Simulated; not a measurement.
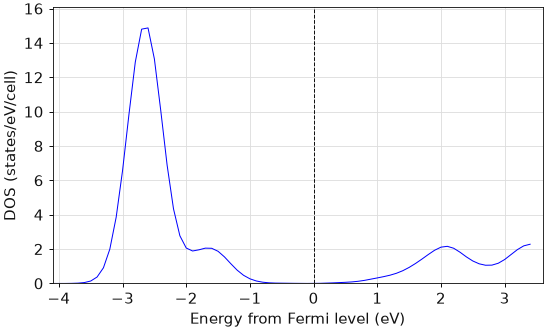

Density of states. Energies are counted from the Fermi level. The DOS curve is built from the levels of the k mesh with Gaussians 0.55 eV wide, which also blur the band edges; ripples of that width can come from the mesh.

Structure: CsCl-type CsAu, space group Pm-3m, 2 atoms in the cell, relaxed with r2SCAN; cubic a = 4.277 Å.

PBE, built-in PAW set, no spin polarisation, no spin-orbit coupling, 6×6×6 k mesh, 420 eV cutoff, Fermi-Dirac smearing of 0.02 eV.

**Metal or insulator, going by the density of states?**

There is a gap; over the k points computed it is 0.99 eV (indirect; the smallest direct gap on the k mesh is 1.61 eV).

**Where is the tallest peak of the filled states in the window?**

Within the window shown, the tallest peak of the filled states lies 2.1 eV under the valence-band top, at about 15 states per eV and cell.

Spin-orbit coupling is left out, which matters for Au and Cs. LDA, GGA and most meta-GGA functionals understate gaps.

The PBE band structure behind this (2 atoms in its input) took 3.1 s on 2 threads of Arm Neoverse N1. The command was `dft run input.yaml --threads 2 --pin off --max-ram 2211MiB --backend cpu --events-out ev --progress --plain --runs-dir out`. The host was shared, and the program was a development build.
